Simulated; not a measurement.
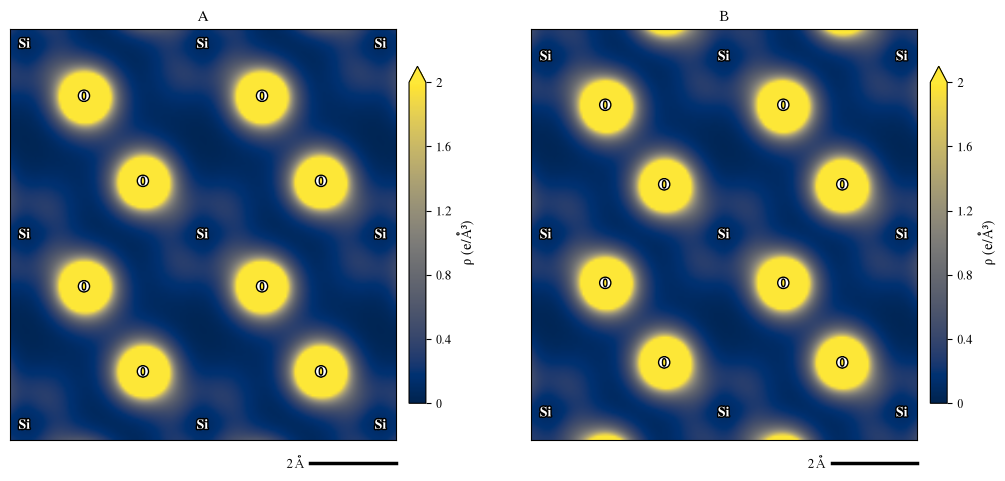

SiO₂. The valence charge density (pseudo) of two cells that differ in size and shape, on the (001) plane of each (indices in the axes of the calculation cell), at one length scale and on one colour scale; one has 7.7 and the other 8.2 Å³ an atom.

Space group Pnnm; a point of a scan over the structure, not its minimum; a cell that goes back to a database of computed crystals (as listed there, or changed since), not necessarily the ambient phase; PAW files of the earlier set (soft_1).

Theory: DFT LDA, scalar-relativistic, plane waves, PAW.

Core electrons are frozen (PAW), and the valence fields are smoothed inside the atomic spheres.

The larger cell:

```yaml
crystal:
  lattice:
    - [4.15515, 0.00000, 0.00000]
    - [0.00000, 4.44601, 0.00000]
    - [0.00000, 0.00000, 2.66131]
  atoms:
    - { symbol: Si, position: [0.50000, 0.50000, 0.50000] }
    - { symbol: Si, position: [0.00000, 0.00000, 0.00000] }
    - { symbol: O, position: [0.66553, 0.72332, 0.00000] }
    - { symbol: O, position: [0.16553, 0.77668, 0.50000] }
    - { symbol: O, position: [0.33447, 0.27668, 0.00000] }
    - { symbol: O, position: [0.83447, 0.22332, 0.50000] }
```

The smaller cell: a = 4.155 Å, b = 4.155 Å, c = 2.661 Å, α = 90.00°, β = 90.00°, γ = 90.00°.

Which panel shows the smaller cell, and what does the compression change?

Panel B is the smaller cell, by 7 % in volume. From the larger cell to the smaller, one Si–O contact goes from 1.86 to 1.80 Å, and the density at its midpoint from 0.76 to 0.85 e/Å³; the pressure goes from −20 to −2.6 GPa; the Kohn–Sham gap goes from 4.4 eV to 5.9 eV.

Timing: of two timed runs behind this (LDA single point; inputs of 6 atoms), the shorter took 7.4 s of wall time and the longer 8.4 s, on 2 threads of Arm Neoverse N1. Launch command: `dft run input.yaml --threads 2 --pin off --max-ram 4096MiB --backend cpu --events-out ev --progress --plain --runs-dir out`. The hosts were shared, and the program was a development build.
